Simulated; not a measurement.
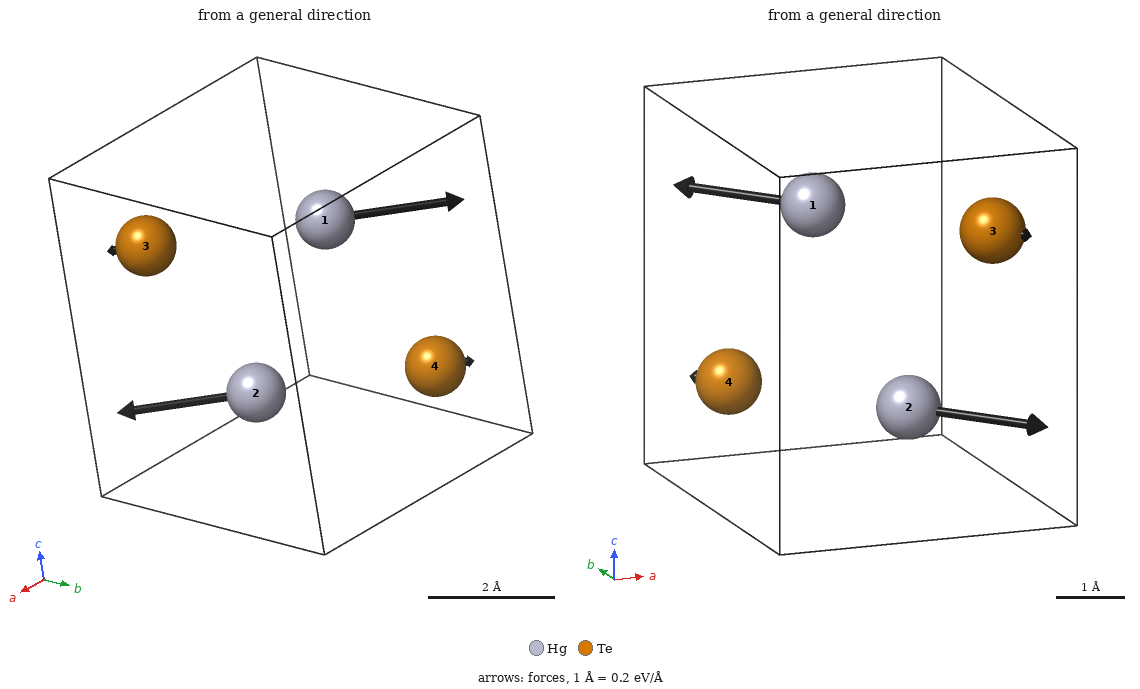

The image is a spheres-only drawing of a crystal, viewed from two general directions. Lines trace the edges of the simulation cell. The arrows are the computed forces on the atoms.

System: HgTe. Setup: unnamed code, DFT PBE, scalar-relativistic, plane waves, PAW; cutoff 420 eV, Brillouin-zone sampling on a 10×10×8 mesh, Gaussian smearing of 0.15 eV, no spin polarisation.

Is the structure at a minimum of the energy?

Answer. No. The atoms still feel forces of up to about 0.36 eV/Å, far above a usual threshold of 0.01 to 0.03 eV/Å.

Which atom carries the strongest force?

Answer. Hg1 and Hg2, about 0.36 eV/Å.

It goes back to a structure listed in the Materials Project. The cell was then strained or its atoms displaced on purpose. A calculation with the program used it as input.

The PBE single point behind this (4 atoms in its input) needed 63 s on 2 threads of Intel Xeon at 2.5 GHz (Skylake/Cascade Lake), with a peak memory of 0.78 GiB. The host was shared, so the time is rough. The program was a development build.
